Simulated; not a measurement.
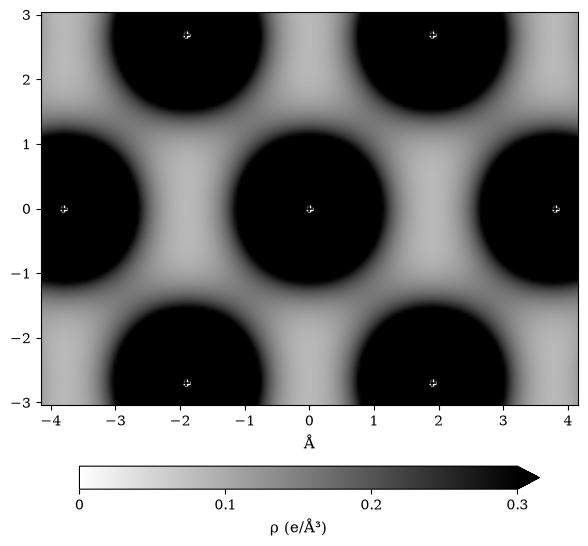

The valence electron density on a plane through atoms (crosses mark nuclei in the plane).

Computed with Kohn-Sham DFT of a periodic cell, PBE, built-in PAW.

Candidates:
A. PtS2, a = 3.61 Å, b = 3.61 Å, c = 5.14 Å, α = 90.00°, β = 90.00°, γ = 120.00°. Space group P-3m1; not relaxed (largest force 0.4 eV/Å); computed pressure about 3 GPa in this cell.
B. Sn, a = 3.81 Å, b = 3.81 Å, c = 3.81 Å, α = 90.00°, β = 90.00°, γ = 90.00°. Space group Im-3m; a cell that goes back to a database of computed crystals (as listed there, or changed since), not necessarily the ambient phase.

Question: Which candidate gave the map?

Answer: Candidate B: Sn on the (011) plane of the conventional cell, which holds Sn. Sn–Sn (3.30 Å): ρ is about 0.16 e/Å³ halfway.

Wall times: PBE cell relaxation, 2 s on 2 threads of Arm Neoverse V1; PBE single point (3 atoms), 2.6 s on one thread of Intel Xeon at 2.3 GHz. Each time covers all that its run computed. The hosts were shared with other jobs. The program was a development build.
